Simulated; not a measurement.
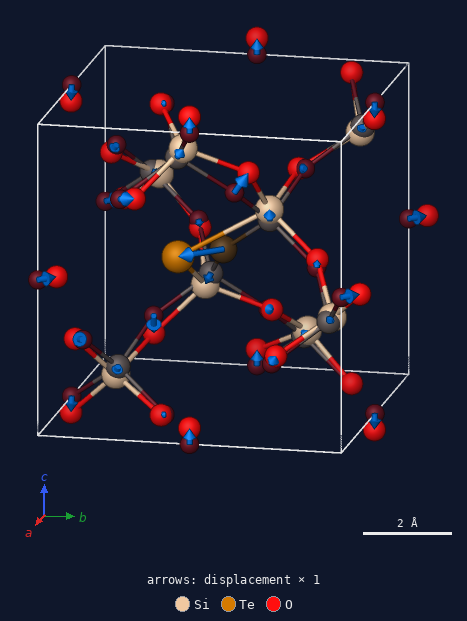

This is a relaxation of a defect cell of composition Si$_{8}$TeO$_{15}$. The starting structure is drawn faded, the final one solid; blue arrows show the displacements, at their true length.

A ball-and-stick model of the cell of the calculation (origin shifted), seen slightly off an axis.

Method: DFT PBE, scalar-relativistic, plane waves, PAW. Settings: plane-wave cutoff 420 eV; k-point mesh 2 × 2 × 2; occupations gaussian; smearing width 0.02 eV; mesh shifted by (0.5, 0.5, 0.5); no spin polarisation; atoms relaxed in a fixed cell; force threshold 0.03 eV/Å; at most 40 steps.

Atoms of which element are displaced furthest, and by how much?

Answer. Tellurium: up to 1.23 Å, against 0.62 Å for oxygen.

Describe the change and its energy.

Answer. The atom that moves furthest is the Te atom (1.23 Å along [1 −1 0]). By element the largest moves are Te 1.23 Å, O 0.62 Å, Si 0.31 Å. The cell doesn't change. Near-neighbour distances that change, for instance: O–Te 2.643 → 3.473 Å, Si–Te 1.626 → 2.428 Å, O–Te 2.680 → 3.330 Å, O–Te 2.643 → 3.162 Å. Bond angles that change, for instance: Si–Te–Si 146.8° → 96.8°, Si–O–Si 146.8° → 172.3°, Si–O–Si 146.8° → 171.2°. Over 11 geometry steps the energy falls by 26.307 eV per cell of the calculation. Largest force component: 39 eV/Å at the start, 0.0084 eV/Å at the end.

Limits of the set-up: the periodic images lie only 7.1 Å apart, so the values are limited by the cell's size.

Run time: the PBE relaxation behind this (24 atoms in its input) needed 36 s on 8 threads of Arm Neoverse V1, with a peak memory of 0.84 GiB. Command: `dft run input.yaml --threads 8 --pin off --max-ram 16384MiB --backend cpu --events-out ev --progress --plain --runs-dir out`. The host was shared with other jobs. The program was a development build.
